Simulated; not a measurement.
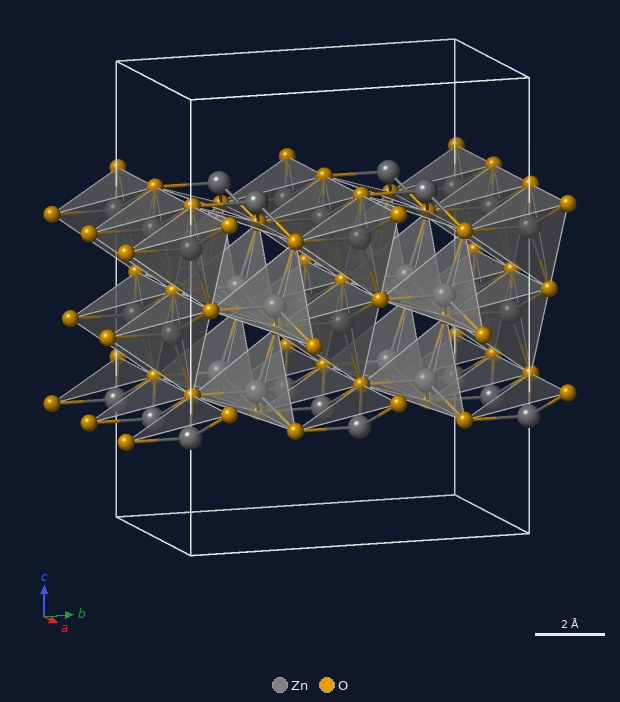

**Figure 1.** The starting structure (polyhedral view of the 1 × 2 repeat of the cell, with the vacuum cut short, seen slightly off an axis; polyhedra are completed across the faces of the cell). An atom can appear more than once, as a periodic image.

**Run report: ZnO, geometry relaxation (part 1 of 3)**

The run: geometry relaxation of ZnO (slab, 24 atoms in the cell). Method and program: DFT PBE+D3(BJ), scalar-relativistic, plane waves, PAW, no spin polarisation.

The structure derives from an entry of the Crystallography Open Database. The input holds or restrains some coordinates. It belongs to a series of runs on one base structure; here: clean slab, lower planes held.

Input:
```yaml
crystal:
  lattice:
    - [6.509489454, 0.0, 0.0]
    - [0.0, 5.2564237872, 0.0]
    - [0.0, 0.0, 22.576947105]
  atoms:
    - { symbol: Zn, position: [0.5, 0.9983827816, 0.3543437455] }
    - { symbol: Zn, position: [0.0, 0.9983827816, 0.3543437455] }
    - { symbol: O, position: [0.5, 0.6195172184, 0.3543437455] }
    - { symbol: O, position: [0.0, 0.6195172184, 0.3543437455] }
    - { symbol: Zn, position: [0.75, 0.4983827816, 0.3959598182] }
    - { symbol: Zn, position: [0.25, 0.4983827816, 0.3959598182] }
    - { symbol: O, position: [0.75, 0.1195172184, 0.3959598182] }
    - { symbol: O, position: [0.25, 0.1195172184, 0.3959598182] }
    - { symbol: Zn, position: [0.75, 0.9983827816, 0.4791919636] }
    - { symbol: Zn, position: [0.25, 0.9983827816, 0.4791919636] }
    - { symbol: O, position: [0.75, 0.6195172184, 0.4791919636] }
    - { symbol: O, position: [0.25, 0.6195172184, 0.4791919636] }
    - { symbol: Zn, position: [0.0, 0.4983827816, 0.5208080364] }
    - { symbol: Zn, position: [0.5, 0.4983827816, 0.5208080364] }
    - { symbol: O, position: [0.0, 0.1195172184, 0.5208080364] }
    - { symbol: O, position: [0.5, 0.1195172184, 0.5208080364] }
    - { symbol: Zn, position: [0.0, 0.9983827816, 0.6040401818] }
    - { symbol: Zn, position: [0.5, 0.9983827816, 0.6040401818] }
    - { symbol: O, position: [0.0, 0.6195172184, 0.6040401818] }
    - { symbol: O, position: [0.5, 0.6195172184, 0.6040401818] }
    - { symbol: Zn, position: [0.25, 0.4983827816, 0.6456562545] }
    - { symbol: Zn, position: [0.75, 0.4983827816, 0.6456562545] }
    - { symbol: O, position: [0.25, 0.1195172184, 0.6456562545] }
    - { symbol: O, position: [0.75, 0.1195172184, 0.6456562545] }
basis:
  ecutwfc: 420
kpoints:
  mp_grid: { grid: [3, 3, 1] }
hamiltonian:
  xc: pbe
  dispersion: d3bj
scf:
  occupations: { method: gaussian, width: 0.05 }
output:
  forces: true
  eigenvalues: true
  write_density: true
  write_potential: true
  elf: true
  volumetric_format: npy
relax:
  adjacent_minimum: "off"
  f_tol: 0.03
  max_steps: 70
  constraints: [{ sites: [0, 1, 2, 3, 4, 5, 6, 7, 8, 9, 10, 11] }]
efield:
  axis: 3
  dipole_correction: true
  ramp_width: 0.04
```

Launched with:
```bash
dft run input.yaml --threads 8 --pin off --max-ram 20480MiB --backend cpu --events-out ev --progress --plain --runs-dir out
```

Output:
```
Engine: dft, x86_64-unknown-linux-gnu
Pseudopotentials: kind: paw
Pseudopotential: Zn, paw, valence charge 12, recommended cutoff 420 eV (normal), Zn.paw
Pseudopotential: O, paw, valence charge 6, recommended cutoff 420 eV (normal), O.paw
Functional definition: PBE
  parameter kappa = 0.804
  parameter beta = 0.06672455060314922
  exchange = pbe_x(kappa = kappa, mu = beta*pi^2/3)
  correlation = pbe_c(beta = beta)
Crystal: 24 atoms, lattice volume = 772.507 Å³
Basis set: ecut = 420 eV, 15083 PW (Γ), exchange–correlation on 90×72×320 points (8 copies of the dense FFT grid, shifted against one another)
Bands: 132, of which v1, the nominal top of the filled ones, is band 108 counted from 1 (107 counted from 0)
Symmetry: 4 space group operations
k-points: 4 of 9 (time reversal used)
Non-local potential: Zn, projectors of the file, l = 0: 2, l = 1: 2, l = 2: 3, l = 3: 1
Non-local potential: O, projectors of the file, l = 0: 2, l = 1: 2, l = 2: 1
PAW form: soft (Blöchl's): semilocal exchange-correlation on the pseudo side does not see the compensation charge
PAW one-centre angular grid: Zn, 590 points (default); XC on 64 Gauss nodes
PAW one-centre angular grid: O, 110 points (default); XC on 64 Gauss nodes
Initial density: superposition of atomic densities (neutral atoms: chi_scale 0, normalization atom), corrected by the library's trained network
Initial wavefunctions: pseudopotential atomic-orbital guess
Functional: x = pbe(κ = 0.804, μ = 0.2195149727645171), c = pbe(β = 0.06672455060314922)
SCF iter   1: F=—  HF=-46641.110539 eV  |F-HF|=—  |Δ(HF+E_count)|=         —  Δρ=1.36e-3  dr2=1.08e-2  ethr=1.77e-3  p=0.000 e·Å  D=8.53e-14 V/Å  ΔV_dip=-0.00 eV  dr2_dipole=5.46e-9  V_vac-E_F(+/−)=4.72/4.72 eV  ⟨swp⟩=7.5  Hψ=2375  notcnv=0  defer=33
efield: sawtooth ramp at fractional position 0.9800 (placed from the atoms, in the widest stretch of the axis that holds none; the zero of the levels goes with the place), width 0.0400; the density the first Hamiltonian is built on has a dipole p = 0.000 e·Å; the dipole correction subtracts the counter field D = 8.53e-14 V/Å, which shifts the + side's vacuum level by -0.00 eV against the − side's; the planar-averaged density in the ramp window peaks in size at 4.1e-6 e/Å³
preconditioner: auto → Resta (q_TF=auto, 2.206 Å⁻¹)  ε∞=4.0  [insulator: Δε(μ)=0.486 eV  Ē_g=11.288 eV  σ=0.050 eV  W_gap=1.00  n_scr=128 (ndim 8)  ℏωp=19.6 eV  f_vac=0.589  D(μ)=0.00/eV (n_scr^D=0)  ε∞_Penn≈4.0  vacuum switching on, ρ_ref=9.2e-3 e/Å³]
SCF iter   2: F=—  HF=-46641.117311 eV  |F-HF|=—  |Δ(HF+E_count)|=   6.77e-3  Δρ=5.92e-4  dr2=1.84e-3  ethr=5.00e-6  p=-0.000 e·Å  D=-9.32e-6 V/Å  ΔV_dip=0.00 eV  dr2_dipole=2.54e-9  V_vac-E_F(+/−)=4.77/4.77 eV  ⟨swp⟩=3.0  Hψ=1071  notcnv=0  defer=70
SCF iter   3: F=—  HF=-46641.118100 eV  |F-HF|=—  |Δ(HF+E_count)|=   7.89e-4  Δρ=3.37e-4  dr2=7.04e-4  ethr=8.54e-7  p=-0.000 e·Å  D=-3.40e-6 V/Å  ΔV_dip=0.00 eV  dr2_dipole=1.06e-9  V_vac-E_F(+/−)=4.80/4.80 eV  ⟨swp⟩=2.0  Hψ=880  notcnv=0  defer=70
SCF iter   4: F=—  HF=-46641.118488 eV  |F-HF|=—  |Δ(HF+E_count)|=   3.88e-4  Δρ=9.09e-5  dr2=6.28e-5  ethr=3.26e-7  p=0.000 e·Å  D=3.20e-6 V/Å  ΔV_dip=-0.00 eV  dr2_dipole=9.27e-10  V_vac-E_F(+/−)=4.81/4.81 eV  ⟨swp⟩=2.0  Hψ=846  notcnv=0  defer=70
SCF iter   5: F=—  HF=-46641.118523 eV  |F-HF|=—  |Δ(HF+E_count)|=   3.49e-5  Δρ=5.73e-5  dr2=2.44e-5  ethr=2.91e-8  p=-0.000 e·Å  D=-3.74e-7 V/Å  ΔV_dip=0.00 eV  dr2_dipole=4.67e-11  V_vac-E_F(+/−)=4.82/4.82 eV  ⟨swp⟩=2.0  Hψ=852  notcnv=0  defer=70
SCF iter   6: F=-46641.118527 eV  HF=-46641.118527 eV  |F-HF|=1.08e-8  |Δ(HF+E_count)|=   3.82e-6  Δρ=2.38e-5  dr2=4.65e-6  ethr=1.04e-8  p=-0.000 e·Å  D=-3.26e-7 V/Å  ΔV_dip=0.00 eV  dr2_dipole=3.73e-12  V_vac-E_F(+/−)=4.82/4.82 eV  ⟨swp⟩=23.5  Hψ=6306  notcnv=0
SCF 1 converged in 6 iterations: F = -46641.118527 eV  dr2 = 4.65e-6
  greatest PAW one-centre occupation: 0.988 electrons in one spin orbital (limit 2), on the Zn atom at site 21 (counted from 0), in its partial waves of l = 2
relax step   1: F+E_penalty+E_count = -46641.11852701 eV  Δ(F+E_penalty+E_count) = +0.000e0 eV  max|allowed force component| = 1.351e0 eV/Å  Δτ_max = 0.0000 Å  (6 SCF iters, dr2 threshold 2.25e-5 eV, accepted)
Initial density: handed on by an earlier stage of this run
Initial wavefunctions: those handed on with the density
iter 1 solved again at ethr=4.13e-5 eV; its pass at ethr=3.10e-3 eV (dr2=8.92e-2 eV) is discarded
SCF iter   1: F=—  HF=-46641.571852 eV  |F-HF|=—  |Δ(HF+E_count)|=         —  Δρ=4.30e-3  dr2=8.83e-2  ethr=4.13e-5  p=-0.000 e·Å  D=-2.73e-7 V/Å  ΔV_dip=0.00 eV  dr2_dipole=5.73e-4  V_vac-E_F(+/−)=4.77/4.77 eV  ⟨swp⟩=1.5  Hψ=1941  notcnv=0  defer=74
efield: sawtooth ramp at fractional position 0.9800 (handed on by an earlier solve), width 0.0400; the density the first Hamiltonian is built on has a dipole p = -0.000 e·Å; the dipole correction subtracts the counter field D = -2.73e-7 V/Å, which shifts the + side's vacuum level by +0.00 eV against the − side's; the planar-averaged density in the ramp window peaks in size at 1.8e-6 e/Å³
preconditioner: auto → Resta (q_TF=auto, 2.206 Å⁻¹)  ε∞=4.0  [insulator: Δε(μ)=0.600 eV  Ē_g=11.343 eV  σ=0.050 eV  W_gap=1.00  n_scr=128 (ndim 8)  ℏωp=19.6 eV  f_vac=0.595  D(μ)=0.00/eV (n_scr^D=0)  ε∞_Penn≈4.0  vacuum switching on, ρ_ref=9.3e-3 e/Å³]
SCF iter   2: F=—  HF=-46641.550663 eV  |F-HF|=—  |Δ(HF+E_count)|=   2.12e-2  Δρ=2.10e-3  dr2=2.79e-2  ethr=4.09e-5  p=-0.014 e·Å  D=-3.39e-3 V/Å  ΔV_dip=0.08 eV  dr2_dipole=5.82e-4  V_vac-E_F(+/−)=4.86/4.78 eV  ⟨swp⟩=2.0  Hψ=847  notcnv=0  defer=74
SCF iter   3: F=—  HF=-46641.546631 eV  |F-HF|=—  |Δ(HF+E_count)|=   4.03e-3  Δρ=1.41e-3  dr2=1.30e-2  ethr=1.29e-5  p=-0.041 e·Å  D=-9.52e-3 V/Å  ΔV_dip=0.21 eV  dr2_dipole=2.38e-6  V_vac-E_F(+/−)=4.99/4.78 eV  ⟨swp⟩=2.0  Hψ=901  notcnv=0  defer=74
SCF iter   4: F=—  HF=-46641.542909 eV  |F-HF|=—  |Δ(HF+E_count)|=   3.72e-3  Δρ=2.89e-4  dr2=7.66e-4  ethr=6.04e-6  p=-0.044 e·Å  D=-1.04e-2 V/Å  ΔV_dip=0.23 eV  dr2_dipole=3.11e-5  V_vac-E_F(+/−)=5.02/4.79 eV  ⟨swp⟩=2.0  Hψ=878  notcnv=0  defer=74
SCF iter   5: F=—  HF=-46641.542937 eV  |F-HF|=—  |Δ(HF+E_count)|=   2.77e-5  Δρ=2.15e-4  dr2=3.59e-4  ethr=3.55e-7  p=-0.049 e·Å  D=-1.15e-2 V/Å  ΔV_dip=0.26 eV  dr2_dipole=6.67e-7  V_vac-E_F(+/−)=5.04/4.78 eV  ⟨swp⟩=2.0  Hψ=890  notcnv=0  defer=75
SCF iter   6: F=-46641.542884 eV  HF=-46641.542877 eV  |F-HF|=7.12e-6  |Δ(HF+E_count)|=   5.97e-5  Δρ=5.07e-5  dr2=1.70e-5  ethr=4.63e-8  p=-0.050 e·Å  D=-1.17e-2 V/Å  ΔV_dip=0.27 eV  dr2_dipole=2.79e-7  V_vac-E_F(+/−)=5.05/4.79 eV  ⟨swp⟩=21.0  Hψ=6182  notcnv=0
SCF 2 converged in 6 iterations: F = -46641.542884 eV  dr2 = 1.70e-5
  greatest PAW one-centre occupation: 0.988 electrons in one spin orbital (limit 2), on the Zn atom at site 1 (counted from 0), in its partial waves of l = 2
relax step   2: F+E_penalty+E_count = -46641.54288416 eV  Δ(F+E_penalty+E_count) = -4.244e-1 eV  max|allowed force component| = 8.346e-1 eV/Å  Δτ_max = 0.1586 Å  (6 SCF iters, dr2 threshold 1.00e-4 eV, accepted)
SCF iter   1: F=—  HF=-46641.798685 eV  |F-HF|=—  |Δ(HF+E_count)|=         —  Δρ=5.06e-3  dr2=1.06e-1  ethr=5.53e-4  p=-0.050 e·Å  D=-1.18e-2 V/Å  ΔV_dip=0.27 eV  dr2_dipole=2.35e-3  V_vac-E_F(+/−)=5.03/4.76 eV  ⟨swp⟩=4.0  Hψ=1737  notcnv=0  defer=70
efield: sawtooth ramp at fractional position 0.9800 (handed on by an earlier solve), width 0.0400; the density the first Hamiltonian is built on has a dipole p = -0.050 e·Å; the dipole correction subtracts the counter field D = -1.18e-2 V/Å, which shifts the + side's vacuum level by +0.27 eV against the − side's; the planar-averaged density in the ramp window peaks in size at 6.3e-6 e/Å³
preconditioner: auto → Resta (q_TF=auto, 2.206 Å⁻¹)  ε∞=3.9  [insulator: Δε(μ)=0.686 eV  Ē_g=11.468 eV  σ=0.050 eV  W_gap=1.00  n_scr=128 (ndim 8)  ℏωp=19.6 eV  f_vac=0.599  D(μ)=0.00/eV (n_scr^D=0)  ε∞_Penn≈3.9  vacuum switching on, ρ_ref=9.5e-3 e/Å³]
SCF iter   2: F=—  HF=-46641.777995 eV  |F-HF|=—  |Δ(HF+E_count)|=   2.07e-2  Δρ=2.34e-3  dr2=3.04e-2  ethr=4.89e-5  p=-0.072 e·Å  D=-1.68e-2 V/Å  ΔV_dip=0.38 eV  dr2_dipole=1.72e-4  V_vac-E_F(+/−)=5.12/4.74 eV  ⟨swp⟩=2.0  Hψ=1028  notcnv=0  defer=74
SCF iter   3: F=—  HF=-46641.772971 eV  |F-HF|=—  |Δ(HF+E_count)|=   5.02e-3  Δρ=1.23e-3  dr2=9.49e-3  ethr=1.41e-5  p=-0.083 e·Å  D=-1.93e-2 V/Å  ΔV_dip=0.44 eV  dr2_dipole=3.92e-4  V_vac-E_F(+/−)=5.19/4.75 eV  ⟨swp⟩=2.0  Hψ=871  notcnv=0  defer=74
SCF iter   4: F=—  HF=-46641.771400 eV  |F-HF|=—  |Δ(HF+E_count)|=   1.57e-3  Δρ=3.29e-4  dr2=9.59e-4  ethr=4.39e-6  p=-0.097 e·Å  D=-2.27e-2 V/Å  ΔV_dip=0.51 eV  dr2_dipole=1.54e-6  V_vac-E_F(+/−)=5.26/4.74 eV  ⟨swp⟩=2.0  Hψ=851  notcnv=0  defer=74
SCF iter   5: F=—  HF=-46641.771417 eV  |F-HF|=—  |Δ(HF+E_count)|=   1.73e-5  Δρ=2.39e-4  dr2=4.28e-4  ethr=4.44e-7  p=-0.099 e·Å  D=-2.32e-2 V/Å  ΔV_dip=0.52 eV  dr2_dipole=2.36e-6  V_vac-E_F(+/−)=5.27/4.74 eV  ⟨swp⟩=2.0  Hψ=915  notcnv=0  defer=74
SCF iter   6: F=-46641.771359 eV  HF=-46641.771355 eV  |F-HF|=3.60e-6  |Δ(HF+E_count)|=   6.23e-5  Δρ=4.74e-5  dr2=1.57e-5  ethr=2.02e-8  p=-0.101 e·Å  D=-2.36e-2 V/Å  ΔV_dip=0.53 eV  dr2_dipole=1.91e-7  V_vac-E_F(+/−)=5.28/4.74 eV  ⟨swp⟩=20.2  Hψ=6224  notcnv=0
SCF 3 converged in 6 iterations: F = -46641.771359 eV  dr2 = 1.57e-5
relax step   3: F+E_penalty+E_count = -46641.77135875 eV  Δ(F+E_penalty+E_count) = -2.285e-1 eV  max|allowed force component| = 5.671e-1 eV/Å  Δτ_max = 0.1819 Å  (6 SCF iters, dr2 threshold 4.35e-5 eV, accepted)
SCF iter   1: F=—  HF=-46641.815312 eV  |F-HF|=—  |Δ(HF+E_count)|=         —  Δρ=2.50e-3  dr2=2.91e-2  ethr=1.18e-4  p=-0.101 e·Å  D=-2.36e-2 V/Å  ΔV_dip=0.53 eV  dr2_dipole=1.92e-4  V_vac-E_F(+/−)=5.27/4.74 eV  ⟨swp⟩=4.2  Hψ=1281  notcnv=0  defer=74
efield: sawtooth ramp at fractional position 0.9800 (handed on by an earlier solve), width 0.0400; the density the first Hamiltonian is built on has a dipole p = -0.101 e·Å; the dipole correction subtracts the counter field D = -2.36e-2 V/Å, which shifts the + side's vacuum level by +0.53 eV against the − side's; the planar-averaged density in the ramp window peaks in size at 6.0e-6 e/Å³
preconditioner: auto → Resta (q_TF=auto, 2.206 Å⁻¹)  ε∞=3.9  [insulator: Δε(μ)=0.711 eV  Ē_g=11.484 eV  σ=0.050 eV  W_gap=1.00  n_scr=128 (ndim 8)  ℏωp=19.6 eV  f_vac=0.599  D(μ)=0.00/eV (n_scr^D=0)  ε∞_Penn≈3.9  vacuum switching on, ρ_ref=9.6e-3 e/Å³]
SCF iter   2: F=—  HF=-46641.807087 eV  |F-HF|=—  |Δ(HF+E_count)|=   8.23e-3  Δρ=1.23e-3  dr2=7.41e-3  ethr=1.35e-5  p=-0.097 e·Å  D=-2.27e-2 V/Å  ΔV_dip=0.51 eV  dr2_dipole=9.44e-7  V_vac-E_F(+/−)=5.26/4.75 eV  ⟨swp⟩=2.2  Hψ=902  notcnv=0  defer=75
SCF iter   3: F=—  HF=-46641.806107 eV  |F-HF|=—  |Δ(HF+E_count)|=   9.80e-4  Δρ=7.35e-4  dr2=3.76e-3  ethr=3.43e-6  p=-0.100 e·Å  D=-2.33e-2 V/Å  ΔV_dip=0.53 eV  dr2_dipole=4.36e-6  V_vac-E_F(+/−)=5.27/4.75 eV  ⟨swp⟩=2.2  Hψ=860  notcnv=0  defer=75
SCF iter   4: F=—  HF=-46641.805340 eV  |F-HF|=—  |Δ(HF+E_count)|=   7.67e-4  Δρ=1.52e-4  dr2=2.16e-4  ethr=1.74e-6  p=-0.099 e·Å  D=-2.33e-2 V/Å  ΔV_dip=0.53 eV  dr2_dipole=5.81e-6  V_vac-E_F(+/−)=5.27/4.75 eV  ⟨swp⟩=2.0  Hψ=857  notcnv=0  defer=75
SCF iter   5: F=-46641.805310 eV  HF=-46641.805341 eV  |F-HF|=3.14e-5  |Δ(HF+E_count)|=   1.23e-6  Δρ=8.00e-5  dr2=3.98e-5  ethr=4.63e-8  p=-0.102 e·Å  D=-2.38e-2 V/Å  ΔV_dip=0.54 eV  dr2_dipole=7.76e-8  V_vac-E_F(+/−)=5.29/4.75 eV  ⟨swp⟩=18.5  Hψ=6086  notcnv=0
SCF 4 converged in 5 iterations: F = -46641.805310 eV  dr2 = 3.98e-5
relax step   4: F+E_penalty+E_count = -46641.80530972 eV  Δ(F+E_penalty+E_count) = -3.395e-2 eV  max|allowed force component| = 1.055e-1 eV/Å  Δτ_max = 0.0633 Å  (5 SCF iters, dr2 threshold 1.00e-4 eV, accepted)
SCF iter   1: F=—  HF=-46641.809253 eV  |F-HF|=—  |Δ(HF+E_count)|=         —  Δρ=7.88e-4  dr2=4.10e-3  ethr=1.22e-5  p=-0.102 e·Å  D=-2.38e-2 V/Å  ΔV_dip=0.54 eV  dr2_dipole=3.48e-4  V_vac-E_F(+/−)=5.29/4.75 eV  ⟨swp⟩=2.8  Hψ=1096  notcnv=0  defer=75
efield: sawtooth ramp at fractional position 0.9800 (handed on by an earlier solve), width 0.0400; the density the first Hamiltonian is built on has a dipole p = -0.102 e·Å; the dipole correction subtracts the counter field D = -2.38e-2 V/Å, which shifts the + side's vacuum level by +0.54 eV against the − side's; the planar-averaged density in the ramp window peaks in size at 5.8e-6 e/Å³
preconditioner: auto → Resta (q_TF=auto, 2.206 Å⁻¹)  ε∞=3.9  [insulator: Δε(μ)=0.710 eV  Ē_g=11.490 eV  σ=0.050 eV  W_gap=1.00  n_scr=128 (ndim 8)  ℏωp=19.6 eV  f_vac=0.599  D(μ)=0.00/eV (n_scr^D=0)  ε∞_Penn≈3.9  vacuum switching on, ρ_ref=9.6e-3 e/Å³]
SCF iter   2: F=—  HF=-46641.808222 eV  |F-HF|=—  |Δ(HF+E_count)|=   1.03e-3  Δρ=4.25e-4  dr2=1.01e-3  ethr=1.90e-6  p=-0.109 e·Å  D=-2.56e-2 V/Å  ΔV_dip=0.58 eV  dr2_dipole=4.50e-5  V_vac-E_F(+/−)=5.32/4.74 eV  ⟨swp⟩=2.0  Hψ=682  notcnv=0  defer=75
SCF iter   3: F=—  HF=-46641.808033 eV  |F-HF|=—  |Δ(HF+E_count)|=   1.89e-4  Δρ=2.60e-4  dr2=5.19e-4  ethr=4.67e-7  p=-0.114 e·Å  D=-2.66e-2 V/Å  ΔV_dip=0.60 eV  dr2_dipole=7.10e-6  V_vac-E_F(+/−)=5.34/4.74 eV  ⟨swp⟩=2.0  Hψ=883  notcnv=0  defer=75
SCF iter   4: F=—  HF=-46641.807929 eV  |F-HF|=—  |Δ(HF+E_count)|=   1.04e-4  Δρ=5.22e-5  dr2=2.06e-5  ethr=2.40e-7  p=-0.115 e·Å  D=-2.70e-2 V/Å  ΔV_dip=0.61 eV  dr2_dipole=2.98e-8  V_vac-E_F(+/−)=5.34/4.73 eV  ⟨swp⟩=2.0  Hψ=865  notcnv=0  defer=75
SCF iter   5: F=—  HF=-46641.808201 eV  |F-HF|=—  |Δ(HF+E_count)|=   2.72e-4  Δρ=3.53e-5  dr2=8.27e-6  ethr=9.56e-9  p=-0.116 e·Å  D=-2.71e-2 V/Å  ΔV_dip=0.61 eV  dr2_dipole=1.57e-9  V_vac-E_F(+/−)=5.35/4.74 eV  ⟨swp⟩=2.0  Hψ=884  notcnv=0  defer=75
SCF iter   6: F=—  HF=-46641.808200 eV  |F-HF|=—  |Δ(HF+E_count)|=   1.49e-6  Δρ=9.00e-6  dr2=4.57e-7  ethr=3.83e-9  p=-0.116 e·Å  D=-2.71e-2 V/Å  ΔV_dip=0.61 eV  dr2_dipole=3.05e-9  V_vac-E_F(+/−)=5.35/4.74 eV  ⟨swp⟩=2.0  Hψ=870  notcnv=0  defer=75
SCF iter   7: F=-46641.808200 eV  HF=-46641.808200 eV  |F-HF|=3.64e-8  |Δ(HF+E_count)|=   3.11e-7  Δρ=3.45e-6  dr2=9.19e-8  ethr=4.63e-11  p=-0.116 e·Å  D=-2.71e-2 V/Å  ΔV_dip=0.61 eV  dr2_dipole=4.45e-9  V_vac-E_F(+/−)=5.35/4.74 eV  ⟨swp⟩=17.8  Hψ=4790  notcnv=0
SCF 5 converged in 7 iterations: F = -46641.808200 eV  dr2 = 9.19e-8
relax step   5: F+E_penalty+E_count = -46641.80819990 eV  Δ(F+E_penalty+E_count) = -2.890e-3 eV  max|allowed force component| = 2.135e-2 eV/Å  Δτ_max = 0.0192 Å  (7 SCF iters, accepted)
```
